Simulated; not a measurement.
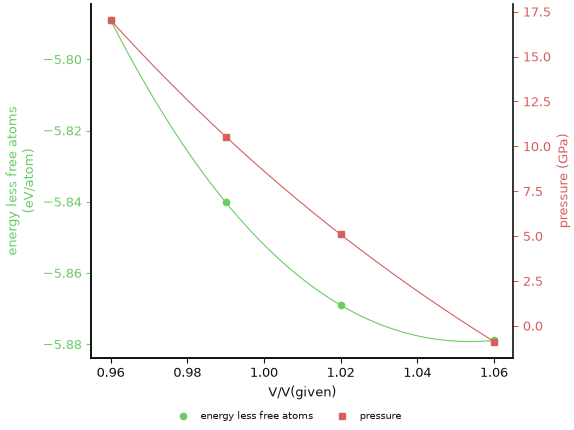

Energy less free atoms and pressure against V/V(given) for TePt, space group P6_3/mmc (No. 194).

V(given) is 19.93 Å³/atom.

The energy less free atoms falls from −5.7890 eV/atom at V/V(given) 0.96 to −5.8789 eV/atom at 1.06. The pressure falls from 17.0 GPa at V/V(given) 0.96 to −0.9 GPa at 1.06, and changes sign near 1.05.

How it was computed, with an electronic-structure code: periodic Kohn-Sham DFT of a crystal at fixed atoms, scaled to the stated factor times the given cell; pressure positive in compression, energy less spherical unpolarised free atoms. Level: LDA.

method all-electron LAPW; relativity scalar; k mesh 9×9×6; occupations Fermi–Dirac; smearing width 0.05 eV; basis error target 1 (meV/atom); nucleus Gaussian.

Cell as given: a = 4.111 Å, b = 4.111 Å, c = 5.446 Å, α = 90.00°, β = 90.00°, γ = 120.00°; 4 atoms.

Caveats: no spin-orbit coupling on heavy atoms; the atomic fractions, and in a volume scan the shape, are frozen while scaling, which makes layered, chain and framework solids too stiff.

Cost: 4 timed runs behind this (inputs of 4 atoms) took 2.1 to 2.2 min of wall time each, on one thread of Arm Neoverse V1. Launch command: `dft run input.yaml --threads 1 --pin off --max-ram 4096MiB --backend cpu --events-out ev --progress --plain --runs-dir out`. The hosts were shared, and the program was a development build.
